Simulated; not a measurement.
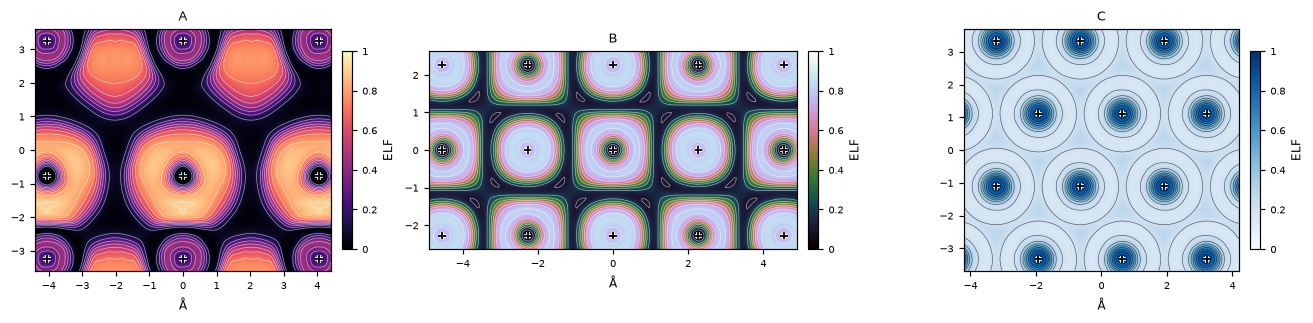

The ELF of 3 systems, each on a plane through atoms (crosses mark nuclei in the plane).

Theory: DFT r2SCAN, scalar-relativistic, plane waves, PAW.

System 1: Cu, the (001) plane of the conventional cell. Space group P6₃/mmc; a cell that goes back to a database of computed crystals (as listed there, or changed since), not necessarily the ambient phase; computed pressure about −6 GPa in this cell; computed without spin polarisation.

```
CELL_PARAMETERS angstrom
2.56704 0.00000 0.00000
-1.28352 2.22312 0.00000
0.00000 0.00000 8.38656
ATOMIC_POSITIONS crystal
Cu 0.00000 0.00000 0.00000
Cu 0.33333 0.66667 0.25000
Cu 0.00000 0.00000 0.50000
Cu 0.66667 0.33333 0.75000
```

System 2: HfN, the (100) plane of the conventional cell. Space group Fm-3m; computed pressure about −4 GPa in this cell; computed without spin polarisation.

```
Hf N
1.0
     4.54779    0.00000    0.00000
     0.00000    4.54779    0.00000
     0.00000    0.00000    4.54779
Hf N
4 4
Direct
  0.00000 0.00000 0.00000
  0.50000 0.50000 0.00000
  0.50000 0.00000 0.50000
  0.00000 0.50000 0.50000
  0.50000 0.00000 0.00000
  0.00000 0.50000 0.00000
  0.00000 0.00000 0.50000
  0.50000 0.50000 0.50000
```

System 3: MgS, the (100) plane of the conventional cell. Space group P6₃mc; a cell that goes back to a database of computed crystals (as listed there, or changed since), not necessarily the ambient phase.

```cif
data_structure
_symmetry_space_group_name_H-M 'P 1'
_symmetry_Int_Tables_number 1
_cell_length_a 4.0547
_cell_length_b 4.0547
_cell_length_c 6.4908
_cell_angle_alpha 90.000
_cell_angle_beta 90.000
_cell_angle_gamma 120.000
_cell_volume 92.41
loop_
_atom_site_label
_atom_site_type_symbol
_atom_site_fract_x
_atom_site_fract_y
_atom_site_fract_z
_atom_site_occupancy
Mg1 Mg 0.66667 0.33333 0.49702 1
Mg2 Mg 0.33333 0.66667 0.99702 1
S1 S 0.33333 0.66667 0.37798 1
S2 S 0.66667 0.33333 0.87798 1
```

### Which map belongs to which system?

Panel A is system 3, MgS: the plane holds Mg and S. Mg–S (2.47 Å): the ELF peaks at about 0.90 in the valence shell of S, 0.9 Å from its nucleus, and falls to about 0.05 next to Mg; an ionic contact with no shared pair. Panel B is system 2, HfN: the plane holds Hf and N. Hf–N (2.27 Å): the ELF peaks at about 0.80 in the valence shell of N, 0.7 Å from its nucleus, and is about 0.15 at the midpoint: no shared electron pair shows on this line. Panel C is system 1, Cu: the plane holds Cu. Cu–Cu (2.57 Å): the ELF is about 0.20 at the midpoint: no localised pair shows between them.

Time and hardware: 3 timed runs behind this (r2SCAN single point; inputs of 2 to 4 atoms) took 26 s to 2.3 min of wall time each, on one thread of Arm Neoverse V1 or Arm Neoverse V2. Launch command: `dft run input.yaml --threads 1 --pin off --max-ram 2560MiB --backend cpu --events-out ev --progress --plain --runs-dir out`. The hosts were shared, and the program was a development build.
